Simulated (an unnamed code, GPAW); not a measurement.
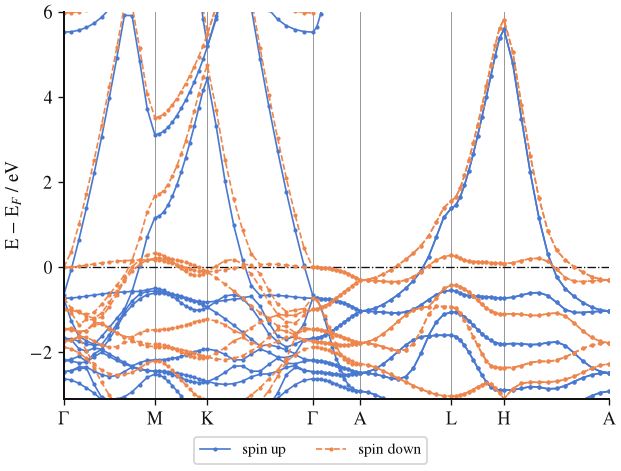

Band structure. Energies are counted from the Fermi level. The path runs straight from each named point to the next.

### Which of these calculations gave it?
A. hcp Ni, space group P6_3/mmc, 2 atoms in the cell (a = 2.448 Å, c = 4.073 Å (hexagonal axes)); PBE
B. rocksalt InTe, space group Fm-3m (No. 225), 2 atoms in the primitive cell (cubic a = 6.160 Å); LDA+SOC
C. diamond-type Ge, space group Fd-3m, 2 atoms in the primitive cell (cubic a = 5.658 Å); SCAN+SOC

A. A metal: bands cross the Fermi level along this path. A hexagonal (primitive) lattice: the path Γ–M–K–Γ–A–L–H–A runs through the special points of its Brillouin zone.

Level of theory: PBE, all-electron LAPW, collinear spin, ferromagnetic start, no spin-orbit coupling, 12×12×7 k mesh, Fermi-Dirac smearing of 0.05 eV; code unnamed.

The run ends ferromagnetic, with 1.30 μB a cell. The cell is at 7 GPa in this functional. This isn't the form of Ni at room conditions, which is fcc. Bands are joined in order of energy, so crossings between the computed points show as kinks or gaps.

Wall-clock times with 2 atoms in the input: PBE band structure in the unnamed code, 21 s on 2 threads of Arm Neoverse V2; LDA band structure with spin-orbit coupling in the unnamed code, 92 s on one thread of Arm Neoverse V1. This isn't a like-for-like benchmark. The hosts were shared, and the unnamed code was a development build.
